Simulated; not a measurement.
**Geometry relaxation, with input and output: WS2 (part 2 of 2)**

Continued. System: WS2 (slab, 15 atoms in the cell). Method: DFT PBEsol, scalar-relativistic, plane waves, PAW, no spin polarisation; cutoff 420 eV, 9×9×1 k-mesh, Gaussian smearing of 0.05 eV. The structure derives from an entry of the Crystallography Open Database. It belongs to a series of runs on one base structure; here: (0 0 1) slab, atoms relaxed.

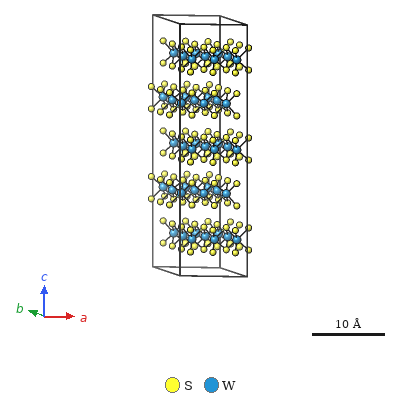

The geometry at step 2 of the log (ball-and-stick view of the 3 × 3 repeat of the cell, with the vacuum cut short, seen slightly off an axis; bonded neighbours outside the cell are drawn too).

**Output, continued**
```
  k-point 2: bands = ["-67.6580", "-67.6580", "-67.6579", "-67.6567", "-67.6567", "-31.9513", "-31.9513", "-31.9513", "-31.9499", "-31.9499", "-31.9431", "-31.9431", "-31.9430", "-31.9415", "-31.9415", "-31.8204", "-31.8204", "-31.8203", "-31.8188", "-31.8188", "-7.9995", "-7.9713", "-7.9323", "-7.8935", "-7.8661", "-6.8472", "-6.7967", "-6.7333", "-6.6752", "-6.6359", "0.1374", "0.2582", "0.4343", "0.6259", "0.7764", "1.7712", "1.7852", "1.8072", "1.8370", "1.8712", "2.1708", "2.3335", "2.4962", "2.6134", "2.6772", "3.6286", "3.6381", "3.6506", "3.6621", "3.6693", "4.0474", "4.0563", "4.0668", "4.0755", "4.0804", "4.3530", "4.4420", "4.5905", "4.7790", "4.9561", "5.3676", "5.4251", "5.4694", "5.4903", "5.4965", "8.1923", "8.3217", "8.5077", "8.7132", "8.7777", "8.8080", "8.8492", "8.8900", "8.9039", "8.9191", "9.1506", "9.2720", "9.3927", "9.4876", "9.5484"]
  k-point 11: bands = ["-67.6437", "-67.6437", "-67.6436", "-67.6425", "-67.6424", "-32.0676", "-32.0675", "-32.0675", "-32.0659", "-32.0659", "-32.0297", "-32.0296", "-32.0296", "-32.0281", "-32.0280", "-31.9003", "-31.9003", "-31.9002", "-31.8989", "-31.8989", "-6.1172", "-6.1171", "-6.1171", "-6.1098", "-6.1097", "-6.0543", "-6.0542", "-6.0542", "-6.0456", "-6.0456", "0.1941", "0.2157", "0.2448", "0.2732", "0.2929", "0.6750", "0.6765", "0.6795", "0.6934", "0.6940", "1.4908", "1.5272", "1.5734", "1.6159", "1.6446", "2.1720", "2.1723", "2.2339", "2.2377", "2.2740", "2.7832", "2.8073", "2.8650", "2.9099", "2.9352", "3.7524", "3.7683", "3.7882", "3.8195", "3.8270", "6.0964", "6.1258", "6.1667", "6.2079", "6.2377", "8.1121", "8.1122", "8.1122", "8.1148", "8.1148", "9.0044", "9.1753", "9.4188", "9.6791", "9.8837", "10.2287", "10.2347", "10.2653", "10.2923", "10.3052"]
--- Relaxed structure (2 steps of the walk, 2 accepted, 0 SCFs on fresh bases) ---
  F+E_penalty+E_count = -60145.37389893 eV   max|allowed force component| = 1.978e-2 eV/Å
  atoms:
    - { symbol: S, position: [0.3333333333333333, 0.6666666666666665, 0.17234011309999997] }
    - { symbol: W, position: [0.6666666666666666, 0.33333333333333326, 0.20836073519999995] }
    - { symbol: S, position: [0.3333333333333333, 0.6666666666666665, 0.24438135729999996] }
    - { symbol: S, position: [0.6666666666666666, 0.33333333333333326, 0.3181597454999999] }
    - { symbol: W, position: [0.3333333333333333, 0.6666666666666665, 0.35418036759999993] }
    - { symbol: S, position: [0.6666666666666666, 0.33333333333333326, 0.39020098969999994] }
    - { symbol: S, position: [0.3333333333333333, 0.6666666666666665, 0.46397937789999993] }
    - { symbol: W, position: [0.6666666666666666, 0.33333333333333326, 0.49999999999999994] }
    - { symbol: S, position: [0.3333333333333333, 0.6666666666666665, 0.5360206220999999] }
    - { symbol: S, position: [0.6666666666666666, 0.33333333333333326, 0.6097990102999999] }
    - { symbol: W, position: [0.3333333333333333, 0.6666666666666665, 0.6458196323999998] }
    - { symbol: S, position: [0.6666666666666666, 0.33333333333333326, 0.6818402544999999] }
    - { symbol: S, position: [0.3333333333333333, 0.6666666666666665, 0.7556186426999999] }
    - { symbol: W, position: [0.6666666666666666, 0.33333333333333326, 0.7916392647999999] }
    - { symbol: S, position: [0.3333333333333333, 0.6666666666666665, 0.8276598868999999] }
```

**Trajectory as extended XYZ (Å, eV, eV/Å), 2 frames, from step=1 to step=2**
```
15
Lattice="3.1461 0.0000 0.0000 -1.5731 2.7246 0.0000 0.0000 0.0000 43.5186" Properties=species:S:1:pos:R:3:forces:R:3 step=1 energy=-60145.37390
S     0.0000    1.8164    7.5000    0.0000   0.0000   0.0184
W     1.5731    0.9082    9.0676    0.0000   0.0000  -0.0199
S     0.0000    1.8164   10.6351    0.0000   0.0000   0.0015
S     1.5731    0.9082   13.8459    0.0000   0.0000  -0.0005
W     0.0000    1.8164   15.4134    0.0000   0.0000  -0.0002
S     1.5731    0.9082   16.9810    0.0000   0.0000   0.0003
S     0.0000    1.8164   20.1917    0.0000   0.0000  -0.0003
W     1.5731    0.9082   21.7593    0.0000   0.0000   0.0000
S     0.0000    1.8164   23.3269    0.0000   0.0000   0.0003
S     1.5731    0.9082   26.5376    0.0000   0.0000  -0.0003
W     0.0000    1.8164   28.1052    0.0000   0.0000   0.0002
S     1.5731    0.9082   29.6727    0.0000   0.0000   0.0005
S     0.0000    1.8164   32.8835    0.0000   0.0000  -0.0015
W     1.5731    0.9082   34.4510    0.0000   0.0000   0.0199
S     0.0000    1.8164   36.0186    0.0000   0.0000  -0.0185
15
Lattice="3.1461 0.0000 0.0000 -1.5731 2.7246 0.0000 0.0000 0.0000 43.5186" Properties=species:S:1:pos:R:3:forces:R:3 step=2 energy=-60145.37390
S     0.0000    1.8164    7.5000    0.0000   0.0000   0.0184
W     1.5731    0.9082    9.0676    0.0000   0.0000  -0.0198
S     0.0000    1.8164   10.6351    0.0000   0.0000   0.0015
S     1.5731    0.9082   13.8459    0.0000   0.0000  -0.0007
W     0.0000    1.8164   15.4134    0.0000   0.0000  -0.0002
S     1.5731    0.9082   16.9810    0.0000   0.0000   0.0004
S     0.0000    1.8164   20.1917    0.0000   0.0000  -0.0004
W     1.5731    0.9082   21.7593    0.0000   0.0000   0.0000
S     0.0000    1.8164   23.3269    0.0000   0.0000   0.0004
S     1.5731    0.9082   26.5376    0.0000   0.0000  -0.0004
W     0.0000    1.8164   28.1052    0.0000   0.0000   0.0002
S     1.5731    0.9082   29.6727    0.0000   0.0000   0.0007
S     0.0000    1.8164   32.8835    0.0000   0.0000  -0.0015
W     1.5731    0.9082   34.4510    0.0000   0.0000   0.0198
S     0.0000    1.8164   36.0186    0.0000   0.0000  -0.0183
```

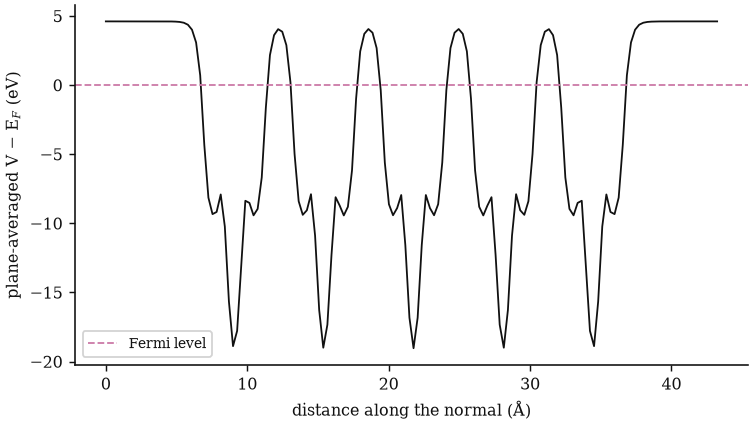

Plane average of the electrostatic potential energy of an electron across the cell, from the Fermi level. The vacuum level lies 4.61 eV above the Fermi level.

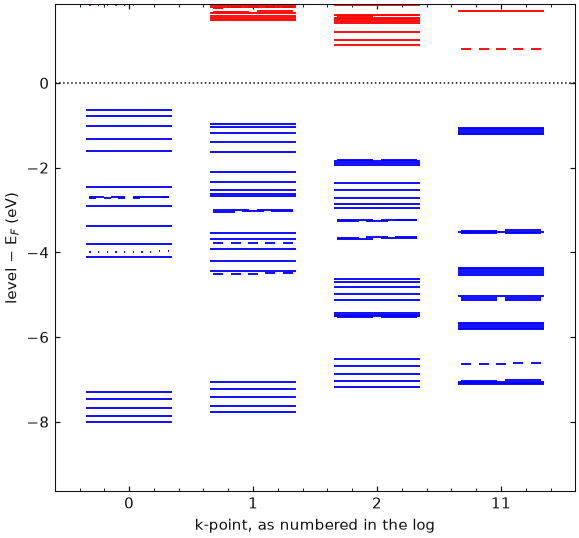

Kohn–Sham levels near the Fermi level (dotted) at the few k-points that the log prints; levels within 0.02 eV of each other stand side by side. Among these points the highest filled and lowest empty levels are 1.45 eV apart; the gap on the full mesh, 1.30 eV, has an edge at a point that isn't printed.

The run was set up as follows.

**Input file**
```yaml
crystal:
  lattice:
    - [3.1461313789, 0.0, 0.0]
    - [-1.5730656895, 2.7246296978, 0.0]
    - [0.0, 0.0, 43.5185974013]
  atoms:
    - { symbol: S, position: [0.3333333333, 0.6666666667, 0.1723401131] }
    - { symbol: W, position: [0.6666666667, 0.3333333333, 0.2083607352] }
    - { symbol: S, position: [0.3333333333, 0.6666666667, 0.2443813573] }
    - { symbol: S, position: [0.6666666667, 0.3333333333, 0.3181597455] }
    - { symbol: W, position: [0.3333333333, 0.6666666667, 0.3541803676] }
    - { symbol: S, position: [0.6666666667, 0.3333333333, 0.3902009897] }
    - { symbol: S, position: [0.3333333333, 0.6666666667, 0.4639793779] }
    - { symbol: W, position: [0.6666666667, 0.3333333333, 0.5] }
    - { symbol: S, position: [0.3333333333, 0.6666666667, 0.5360206221] }
    - { symbol: S, position: [0.6666666667, 0.3333333333, 0.6097990103] }
    - { symbol: W, position: [0.3333333333, 0.6666666667, 0.6458196324] }
    - { symbol: S, position: [0.6666666667, 0.3333333333, 0.6818402545] }
    - { symbol: S, position: [0.3333333333, 0.6666666667, 0.7556186427] }
    - { symbol: W, position: [0.6666666667, 0.3333333333, 0.7916392648] }
    - { symbol: S, position: [0.3333333333, 0.6666666667, 0.8276598869] }
basis:
  ecutwfc: 420
kpoints:
  mp_grid: { grid: [9, 9, 1] }
hamiltonian:
  xc: pbesol
scf:
  occupations: { method: gaussian, width: 0.05 }
output:
  forces: true
  eigenvalues: true
relax:
  adjacent_minimum: "off"
  f_tol: 0.02
  max_steps: 60
efield:
  axis: 3
  dipole_correction: true
  ramp_width: 0.04
```

Launch command:
```bash
dft run input.yaml --threads 2 --pin off --max-ram 5120MiB --backend cpu --events-out ev --progress --plain --runs-dir out
```

**Key numbers**

| quantity | value |
| --- | --- |
| outcome | converged |
| electrons treated | 130 |
| free energy | −60145.3739 eV |
| vacuum level above the Fermi level, top face | 4.61 eV |
| vacuum level above the Fermi level, bottom face | 4.61 eV |
| Fermi energy | 7.307 eV |
| gap on the k-point mesh | 1.30 eV |
| final volume | 373.04 Å³ |
| vacuum level above the Fermi level (upper face) | 4.61 eV |
| largest force (length of the vector) at the end | 0.020 eV/Å |
| hardware | 2 threads of AMD EPYC (Zen 5), 32 GiB of memory available, shared host |
| wall time | 11 s (CPU time 22 s) |
| peak memory | 0.86 GiB |

**Remarks**

Spin–orbit coupling is left out, which matters for W.
